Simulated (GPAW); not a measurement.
# Bi2Te3 (Tellurobismuthite) (P1) in GPAW: single point with PBE

Aim: the single point of Bi2Te3 (Tellurobismuthite) with PBE.

All numbers are computed with GPAW 26.7.0; they aren't measurements. Logs are shortened: lines on timing, memory, paths and dates and some standing lists are left out, and cuts for length are marked. The log counts tension as positive stress, the text compression.

## (1) The cell of the first run

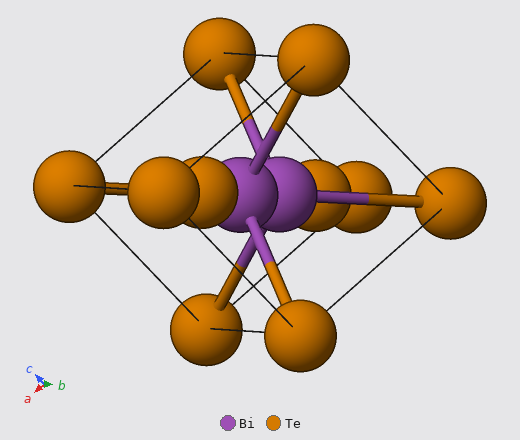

The structure, seen slightly off an axis (bismuth purple, tellurium orange).

## (2) Single point, PBE (atoms moved at random, drawn with an rms of 0.05 Å)

Input file run.py:

```python
from ase.dft.bandgap import bandgap
from ase.io import read, write
from ase.units import GPa
from gpaw import GPAW, PW

atoms = read('POSCAR')

calc = GPAW(mode=PW(600),
            xc='PBE',
            kpts={'size': (7, 7, 7), 'gamma': True},
            occupations={'name': 'fermi-dirac', 'width': 0.05},
            nbands=39,
            convergence={'density': 1e-05, 'energy': 1e-05},
            maxiter=150,
            txt='gpaw.txt')
atoms.calc = calc
energy = atoms.get_potential_energy()
forces = atoms.get_forces()
stress = atoms.get_stress()
calc.write('gs.gpw')
write('result.traj', atoms)
print(f'Energy: {energy:.6f} eV')
print('Forces (eV/A):')
print(forces.round(4))
print('Stress (GPa):', (stress / GPa).round(3))
print('Fermi level:', round(calc.get_fermi_level(), 4), 'eV')
print(f'Gap: {bandgap(calc)[0]:.4f} eV, direct: {bandgap(calc, direct=True)[0]:.4f} eV')
```

Input file POSCAR:

```
Bi2Te3
1.0
    2.1930000000      1.2661291403     10.1656666667
   -2.1930000000      1.2661291403     10.1656666667
    0.0000000000     -2.5322582807     10.1656666667
Bi Te
2 3
Direct
    0.6053920000      0.6019640000      0.5934390000
    0.3995250000      0.4038230000      0.3970330000
    0.7946950000      0.7851570000      0.7925540000
    0.2116570000      0.2085570000      0.2061240000
    0.0036430000      0.0033800000     -0.0061640000
```

Potentials or basis: GPAW PAW data sets (gpaw-data 1.2.1), pw.

Started as:

```
> OMP_NUM_THREADS=1 python run.py
```

gpaw.txt:

```text
__  _  _
 | _ |_)|_||  |
 |__||  | ||/\| - 26.7.0

Input parameters:
  mode=PW(ecut=600.0),
  convergence={'density': 1e-05, 'energy': 1e-05},
  kpts=MonkhorstPack(size=(7, 7, 7), gamma=True),
  maxiter=150,
  nbands=39,
  occupations=Occupations(name='fermi-dirac', width=0.05),
  xc=XC(name='PBE')

Diagonalizing LCAO Hamiltonian
Converting LCAO to pw mode

       Te

       Bi

       Bi

       Te

       Te

Atoms  # Å, Bohr magnetons
|   | symbol |         x |         y |         z |    initial magnetic moments |
|---|--------|-----------|-----------|-----------|-----------------------------|
| 0 |     Bi |  0.007518 |  0.025928 | 18.306282 | ( 0.0000,  0.0000,  0.0000) |
| 1 |     Bi | -0.009426 |  0.011752 | 12.202673 | ( 0.0000,  0.0000,  0.0000) |
| 2 |     Te |  0.020917 | -0.006655 | 24.117089 | ( 0.0000,  0.0000,  0.0000) |
| 3 |     Te |  0.006798 |  0.010086 |  6.367143 | ( 0.0000,  0.0000,  0.0000) |
| 4 |     Te |  0.000577 |  0.024501 |  0.008732 | ( 0.0000,  0.0000,  0.0000) |

Unit cell  # Å
| periodic |         x |         y |         z |   lengths |    angles |
|----------|-----------|-----------|-----------|-----------|-----------|
|      yes |  2.193000 |  1.266129 | 10.165667 | 10.476312 | 24.166112 |
|      yes | -2.193000 |  1.266129 | 10.165667 | 10.476312 | 24.166112 |
|      yes |  0.000000 | -2.532258 | 10.165667 | 10.476312 | 24.166112 |

Number of symmetries: 1
Symmetry operations  # r_c * U_cc + t_c -> r_c
|   | kind |            matrix            |
|---|------|------------------------------|
| 0 |  E   |  1, 0, 0,  0, 1, 0,  0, 0, 1 |

BZ-sampling:
  Number of BZ points: 343
  Number of IBZ points: 172

  Monkhorst-Pack size: [7, 7, 7]
  Monkhorst-Pack shift: [0, 0, 0]

K-points  # in reciprocal-cell coordinates
|     |                                coordinates |     weight |
|-----|--------------------------------------------|------------|
|   0 | (  0.00000000,   0.00000000,   0.00000000) | 0.00291545 |
|   1 | (  0.00000000,   0.00000000,   0.14285714) | 0.00583090 |
|   2 | (  0.00000000,   0.00000000,   0.28571429) | 0.00583090 |
|   3 | (  0.00000000,   0.00000000,   0.42857143) | 0.00583090 |
|   4 | (  0.00000000,   0.14285714,  -0.42857143) | 0.00583090 |
|   5 | (  0.00000000,   0.14285714,  -0.28571429) | 0.00583090 |
|   6 | (  0.00000000,   0.14285714,  -0.14285714) | 0.00583090 |
|   7 | (  0.00000000,   0.14285714,   0.00000000) | 0.00583090 |
|   8 | (  0.00000000,   0.14285714,   0.14285714) | 0.00583090 |
|   9 | (  0.00000000,   0.14285714,   0.28571429) | 0.00583090 |
| ... |                                            |            |
| 171 | (  0.42857143,   0.42857143,   0.42857143) | 0.00583090 |

Plane wave coefficients: 5672
Cutoff: 600.0 eV

Spin-components: 1 (collinear spins)
Bands:           39
Projectors:      27
Spin-degeneracy: 2
Datatype:        complex128

Parallelization:
  kpt:    1
  domain: 1
  band:   1

Density:
  Valence electrons: 48.0
  Components: 1
  Grid points: [60 60 60]
  Charge: 0.0  # |e|

Potential:
  Grid points: [60 60 60]

species:
  Bi:
    name:    Bismuth
    Z:       83.0
    valence: 15
    core:    68
    charge:  0.0  # [|e|]
    compensation charges:
      type: gauss
      rc: 0.38  # [Å]
      lmax: 2
    cutoffs:
      filter: 2.23  # [Å]
      core: 2.33  # [Å]
    projectors
    | kind |    occ | energy [eV] | rcut [Å] |
    |------|--------|-------------|----------|
    |   6s |  2.000 |     -14.385 |    1.286 |
    |   6p |  3.000 |      -4.580 |    1.275 |
    |   5d | 10.000 |     -27.119 |    1.349 |
    |    s |        |      12.827 |    1.286 |
    |    p |        |      22.631 |    1.275 |
    |    d |        |       0.093 |    1.349 |

    Using partial waves for Bi as LCAO basis

  Te:
    name:    Tellurium
    Z:       52.0
    valence: 6
    core:    46
    charge:  0.0  # [|e|]
    compensation charges:
      type: gauss
      rc: 0.36  # [Å]
      lmax: 2
    cutoffs:
      filter: 2.09  # [Å]
      core: 3.17  # [Å]
    projectors
    | kind |    occ | energy [eV] | rcut [Å] |
    |------|--------|-------------|----------|
    |   5s |  2.000 |     -15.089 |    1.180 |
    |   5p |  4.000 |      -5.955 |    1.196 |
    |    s |        |      12.123 |    1.180 |
    |    p |        |      21.256 |    1.196 |
    |    d |        |       0.000 |    1.238 |

    Using partial waves for Te as LCAO basis

Reference energy: -1724068.816207  # eV

eigensolver:
  PPCG
  Converge bands: occupied
  niter=2

density mixing:
  MSR1-Mixer
  Pratt-step length: 0.05
  Maximum mixing coefficient: 0.75
  Old densities: 10
  SVD Regularization: 0.005
  Good broyden scale: 1.0
  Trust region scale: 1.0
  Backstep threshold: 4.0
  History deletion threshold: 6.0
  Fourier metric: weight=20.0, sigma=0.015

occupation numbers:
  Fermi-Dirac:
    width: 0.0500  # eV

poisson solver:
  ecut: 4800.0  # eV

xc functional:
  name: PBE with 2 nearest neighbor stencil

convergence criteria:
- Maximum integral of absolute [dens]ity change: 1e-05 electrons / valence electron
- Maximum [total energy] change in last 3 cyles: 1e-05 eV / valence electron
- Maximum integral of absolute [eigenst]ate change: 4e-08 eV^2 / valence electron
maximum number of iterations: 150

SCF iterations
|iter     | |      energy | eigst |  dens |
|---------|-|-------------|-------|-------|
|iter:   1| |  -20.212598 | +0.09 |       |
|iter:   2| |  -20.222890 | -1.96 | -1.33 |
|iter:   3| |  -20.190607 | -2.66 | -1.39 |
|iter:   4| |  -20.083263 | -3.23 | -1.59 |
|iter:   5| |  -20.081381 | -3.73 | -1.96 |
|iter:   6| |  -20.082211 | -4.34 | -2.41 |
|iter:   7| |  -20.082010 | -5.67 | -3.11 |
|iter:   8| |  -20.082053c| -5.80 | -3.48 |
|iter:   9| |  -20.082065c| -6.21 | -3.94 |
|iter:  10| |  -20.082065c| -7.60c| -4.51 |
|iter:  11| |  -20.082065c| -8.21c| -4.76 |
|iter:  12| |  -20.082065c| -8.77c| -5.25c|

Converged in 12 steps
Energy contributions relative to reference atoms: (reference = -1724068.816207)

Energy contributions:
  Kinetic:          60.407522
  Coulomb:         -58.170255
  Zero:             -2.530604
  External:          0.000000
  Xc:              -19.788634
  Entropy:          -0.000190
  Spinorbit:         0.000000
  ----------------------------
  Free energy:     -20.082160
  Extrapolated:    -20.082065

dipole moment: (0.265302, -21.022888, -43.286528)  # |e|*Ang

Fermi level: 6.147
Eigenvalues  # (at kpt = [0.000, 0.000, 0.000])
| band index |      eig [eV] | occ [0-2] |
|------------|---------------|-----------|
|          0 |       -17.409 |     2.000 |
|        ... |               |           |
|         16 |         3.894 |     2.000 |
|         17 |         4.192 |     2.000 |
|         18 |         4.255 |     2.000 |
|         19 |         4.286 |     2.000 |
|         20 |         4.321 |     2.000 |
|         21 |         5.108 |     2.000 |
[... 8 lines left out ...]
|         30 |        10.799 |     0.000 |
|         31 |        11.288 |     0.000 |
|        ... |               |           |
|         38 |        13.154 |     0.000 |

Gap: 0.266 eV
Transition (v -> c):
  (s=0, k=0, n=23, [0.00, 0.00, 0.00]) -> (s=0, k=0, n=24, [0.00, 0.00, 0.00])
No difference between direct/indirect transitions

Forces  # eV/Ang
|        x |        y |        z |
|----------|----------|----------|
| -0.02381 | -0.02442 | -0.16966 |  # Bi   0
|  0.06921 | -0.02261 |  0.06960 |  # Bi   1
| -0.08867 |  0.06826 | -0.07794 |  # Te   2
|  0.01373 |  0.03439 |  0.20944 |  # Te   3
|  0.02956 | -0.05564 | -0.03147 |  # Te   4

Stress tensor  # eV/Ang^3
|         x |         y |         z |
|-----------|-----------|-----------|
| -0.009861 | -0.000388 |  0.000781 |
| -0.000388 | -0.010332 | -0.000454 |
|  0.000781 | -0.000454 | -0.008142 |

# Writing to gs.gpw (mode='')
```

Wall time 55 min (1 thread of Arm Neoverse V1, shared host); peak memory 1.3 GiB.

What came out:

```yaml
Free_energy: -20.0822 eV
Pressure: 1.5 GPa
Largest_force: 0.213 eV/Å
Band_gap_on_the_k_mesh: 0.27 eV, direct
```

Forces on the atoms (eV/Å):
```
Bi  -0.024 -0.024 -0.170
Bi   0.069 -0.023  0.070
Te  -0.089  0.068 -0.078
Te   0.014  0.034  0.209
Te   0.030 -0.056 -0.031
```

Stress tensor (GPa, compression positive):
```
 1.58  0.06 -0.13
 0.06  1.66  0.07
-0.13  0.07  1.30
```

Levels at points of the mesh, in eV from the valence-band top:
```csv
k point,band 22,band 23,band 24,band 25,band 26,band 27
"(0.00, 0.00, 0.00)",-0.90,-0.88,0.00,0.27,0.57,0.63
```

Caveat: spin-orbit coupling is left out, which moves the levels of the heavy elements; an odd mesh through Γ misses points on the zone boundary, where band edges often lie; the program warned that so skewed a cell can give wrong results.
